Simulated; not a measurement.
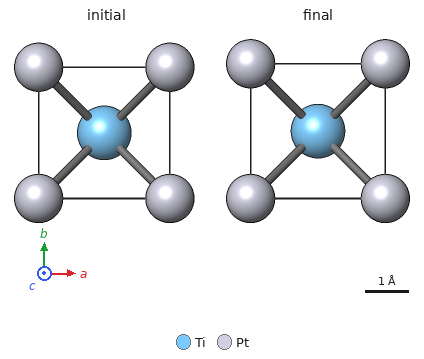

The structure of a crystal of TiPt (a generated structure, set up in Pm-3m) (coarse preliminary run) before (left) and after (right) a relaxation, at one scale.

The picture is a ball-and-stick view of the cell of the calculation, seen along the c axis.

Case: Ni → Pt on all its sites, cell and atoms relaxed.

Method: DFT PBEsol, scalar-relativistic, plane waves, PAW. (plane-wave cutoff 420 eV; k-point mesh 6 × 6 × 6; occupations gaussian; smearing width 0.1 eV; no spin polarisation; cell and atoms relaxed; force threshold 0.05 eV/Å; at most 60 steps)

What changed between the two?

Over 3 accepted moves (4 points after the start) the energy falls by 0.129 eV per cell of the calculation. All forces vanish by symmetry, so only the cell relaxes. Pressure: 19.10 GPa at the start and 0.23 GPa at the end. The SCF was repeated once at an unchanged geometry on a basis and grid sized afresh for the cell, which shifted the energy by 0.7 meV per cell of the calculation at most. The atoms keep their places relative to the cell (all moves are under 0.005 Å). The drawn cell changes as follows: a = b = c 3.056 → 3.136 Å (+2.6 %); the volume changes by +8.1 %. Among the contacts that change: Ti–Ti 3.056 → 3.136 Å, Pt–Ti 2.647 → 2.716 Å. The space group stays Pm-3m (No. 221). Cost: 5.9 s on 1 thread of Intel(R) Xeon(R) Platinum 8488C (Sapphire Rapids) (shared host), peak memory 0.37 GiB.
